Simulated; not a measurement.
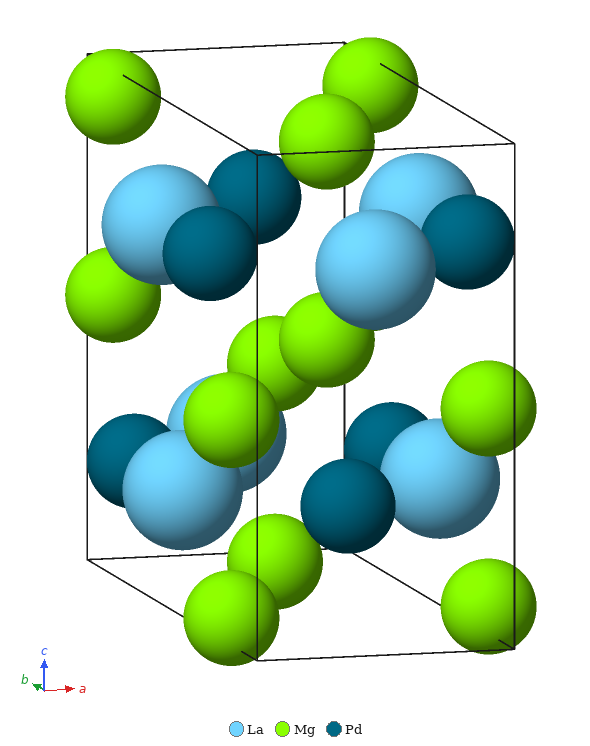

Drawn in the spheres-only manner and seen slightly off an axis. The parallelepiped is the conventional unit cell.

The box has a = 4.30 Å, b = 10.37 Å, c = 8.26 Å, α = 90.00°, β = 90.00°, γ = 90.00°.

The composition is LaMg2Pd.

Which Bravais lattice does it have?

Base-centred orthorhombic.

Name the space group.

Cmcm (No. 63), with La on 4c, Mg on 8f and Pd on 4c.

The initial geometry was a structure based on an entry of the Materials Project, with elements exchanged, so it need not be a known form of the compound. Earlier steps of the study may have refined or changed the cell and positions. It was run through an electronic-structure code as a DFT input.

The PBEsol single point behind this (24 atoms in its input) took 32 s of wall time on 8 threads of Arm Neoverse V1, with a peak memory of 4.3 GiB. The host was shared, and the program was a development build.
